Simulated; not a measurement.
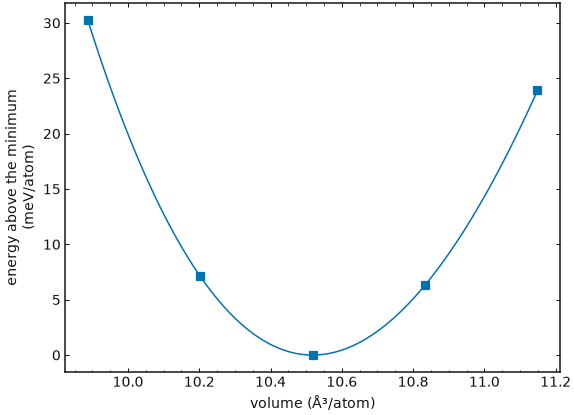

The plot gives the computed energy above the minimum against volume for CoPtO₂, space group R-3m (No. 166).

The given structure:
```cif
data_structure
_symmetry_space_group_name_H-M 'P 1'
_symmetry_Int_Tables_number 1
_cell_length_a 6.1848
_cell_length_b 6.1848
_cell_length_c 6.1848
_cell_angle_alpha 26.687
_cell_angle_beta 26.687
_cell_angle_gamma 26.687
_cell_volume 42.07
loop_
_atom_site_label
_atom_site_type_symbol
_atom_site_fract_x
_atom_site_fract_y
_atom_site_fract_z
_atom_site_occupancy
Co1 Co 0.50000 0.50000 0.50000 1
Pt1 Pt 0.00000 0.00000 0.00000 1
O1 O 0.88765 0.88765 0.88765 1
O2 O 0.11235 0.11235 0.11235 1
```

Computed with an electronic-structure code: third-order Birch-Murnaghan fit to density functional energies at scaled volumes of the given relaxed cell, shape and atoms relaxed at each volume (as far as symmetry leaves them free); energies count from the fitted minimum; plane waves with PAW datasets, Γ-centred k mesh. Level: PBE, no spin polarisation.

wave cutoff 420 eV; k mesh 18×18×18; occupations Gaussian; smearing width 0.1 eV.

From this curve and the settings, what does the calculation give for the pressure at the same points?

The pressure falls from 16.35 GPa at volume 9.887 Å³/atom to −11.45 GPa at 11.149 Å³/atom, and changes sign near 10.52 Å³/atom.

| volume (Å³/atom) | pressure (GPa) |
| --- | --- |
| 9.887 | 16.35 |
| 10.203 | 7.47 |
| 10.518 | 0.01 |
| 10.834 | −6.24 |
| 11.149 | −11.45 |

Caveats: no spin polarisation, a magnetic state may lie lower.

Wall time of the runs with 4 atoms in the input, where recorded: PBE fixed-volume relaxation (4 runs), 2 to 3.3 min each on one thread of Intel Xeon Platinum 8375C (Ice Lake); PBE cell relaxation, 6.1 min on one thread of Intel Xeon Platinum 8259CL (Skylake/Cascade Lake). Launch command: `dft run input.yaml --threads 1 --pin off --max-ram 2560MiB --backend cpu --events-out ev --progress --plain --runs-dir out`. Each time covers all that its run computed. The hosts were shared, and the program was a development build.
